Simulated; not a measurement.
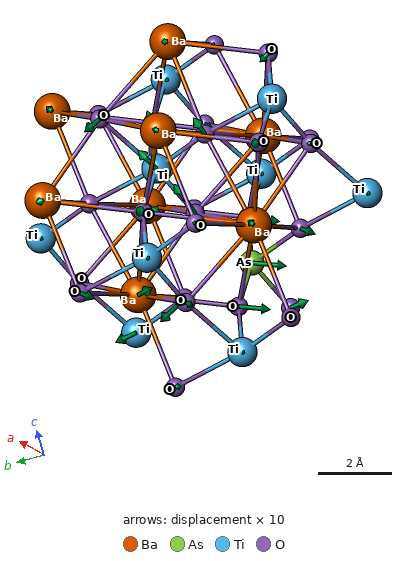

This is a relaxation of a defect cell of composition Ba₆Ti₅AsO₁₈. The starting structure is drawn; green arrows show the displacements, 10 times their true length.

A ball-and-stick model of the atoms within 5.0 Å of the atom that moves most (axes of the cell of the calculation), seen from a free direction.

Method: DFT PBE, scalar-relativistic, plane waves, PAW. Settings: plane-wave cutoff 420 eV; k-point mesh 2 × 2 × 2; occupations gaussian; smearing width 0.02 eV; mesh shifted by (0.5, 0.5, 0.5); collinear spin; atoms relaxed in a fixed cell; force threshold 0.03 eV/Å; at most 40 steps.

Q: Describe the change and its energy.

A: Over 6 geometry steps the energy falls by 0.155 eV per cell of the calculation. Largest force component: 0.6 eV/Å at the start, 0.018 eV/Å at the end. The largest move is that of an O atom, 0.12 Å along [1 1 3]. By element the largest moves are O 0.12 Å, As 0.10 Å, Ti 0.08 Å, Ba 0.06 Å. The lattice vectors keep their values. Among the contacts that change: O–Ti 2.269 → 2.182 Å, O–Ti 2.269 → 2.205 Å, As–O 1.846 → 1.791 Å, Ba–Ti 3.508 → 3.457 Å. Bond angles that change, for instance: Ba–O–Ba 173.8° → 169.1°, O–Ti–O 166.5° → 171.1°, Ba–O–Ba 174.4° → 178.7°. The program noted that the starting moments weren't kept.

Limits of the set-up: the k-point mesh may be coarse for a cell with partly filled bands; the periodic images lie only 7.1 Å apart, so the values are limited by the cell's size.

The PBE relaxation behind this (30 atoms in its input) took 1.9 min on 8 threads of Arm Neoverse V1, with a peak memory of 2 GiB. The command was `dft run input.yaml --threads 8 --pin off --max-ram 16384MiB --backend cpu --events-out ev --progress --plain --runs-dir out`. The host was shared with other jobs. The program was a development build.
